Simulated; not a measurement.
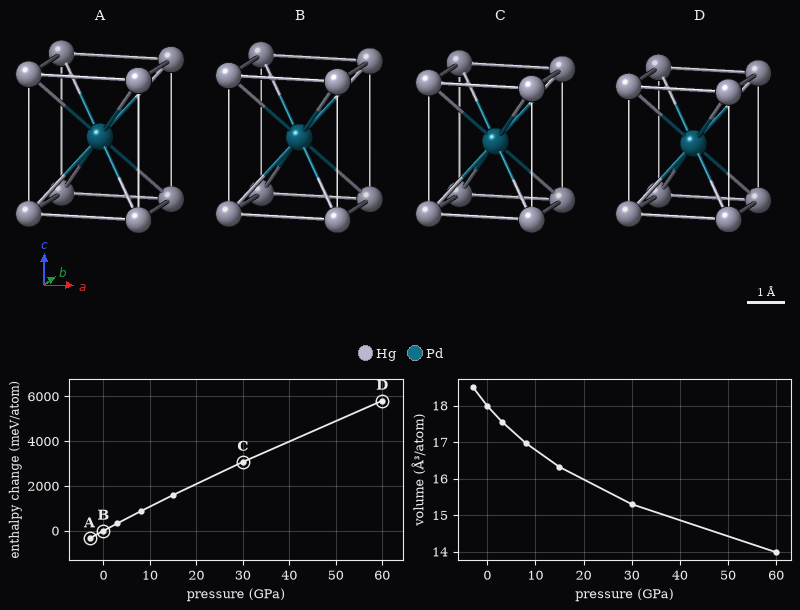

Members of a series of calculations on solid HgPd (set up in P4/mmm), marked on the first curve. Style: ball-and-stick. Shown: the cell of the calculation, slightly off an axis.

Level of theory: DFT PBE, scalar-relativistic, plane waves, PAW. Set-up: plane-wave cutoff 420 eV; k-point mesh 14 × 14 × 12; occupations gaussian; smearing width 0.1 eV; no spin polarisation.

**Describe the series.**

The structure is relaxed at several pressures. A (pressure −3.0 GPa): enthalpy change −341 meV/atom, volume 18.51 Å³ per atom. B (pressure 0.0 GPa): enthalpy change 0.0 meV/atom, volume 17.99 Å³ per atom. C (pressure 30.0 GPa): enthalpy change 3075 meV/atom, volume 15.30 Å³ per atom. D (pressure 60.0 GPa): enthalpy change 5806 meV/atom, volume 13.99 Å³ per atom. The rest compares A with D. The drawn cell changes as follows: a = b 3.100 → 2.820 Å (−9.0 %), c 3.853 → 3.517 Å (−8.7 %); the volume changes by −24.4 %. Among the bonded contacts that change: Hg–Hg 3.100 → 2.820 Å, Pd–Pd 3.100 → 2.820 Å, Hg–Pd 2.918 → 2.659 Å.

Cost: 7 of the runs behind this (inputs of 2 atoms) needed 20 to 47 s of wall time each (median 32 s), on one thread (processor not recorded). Among them: PBE cell relaxation, 47 s. The program was a development build.
